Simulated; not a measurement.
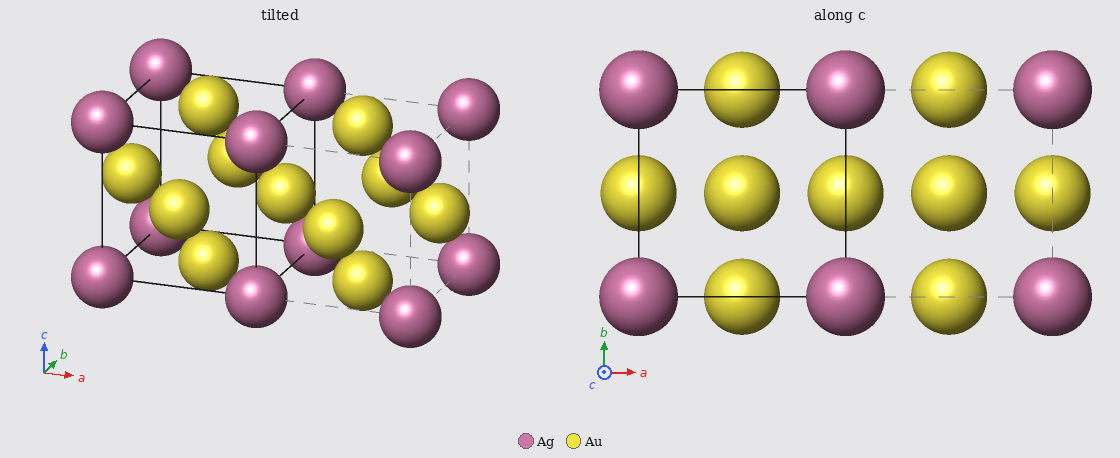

Crystal structure, spheres-only style, seen slightly off an axis and along the c axis. The solid box is one conventional unit cell, and 2×1×1 cells are shown.

AgAu3, space group Pm-3m (No. 221), a = 4.12 Å, b = 4.12 Å, c = 4.12 Å, α = 90.00°, β = 90.00°, γ = 90.00°.

Setup: unnamed code, DFT PBE, scalar-relativistic, plane waves, PAW; plane waves up to 420 eV, a 10×10×10 k-point mesh, Fermi-Dirac smearing of 0.15 eV, no spin polarisation.

**Classify it as metallic or gapped, with the value.**

No gap: in this calculation bands cross the Fermi level.

**What pressure does the calculation give for this cell?**

The computed pressure is 2.7 GPa (compressed: it would expand).

The structure was taken from a structure listed in the Materials Project. The cell was then strained or its atoms displaced on purpose. It was run through an electronic-structure code as a DFT input.

Timing: the PBE single point behind this (4 atoms in its input) took 6 s of wall time on 2 threads of Arm Neoverse V1, with a peak memory of 0.43 GiB. The host was shared, and the program was a development build.
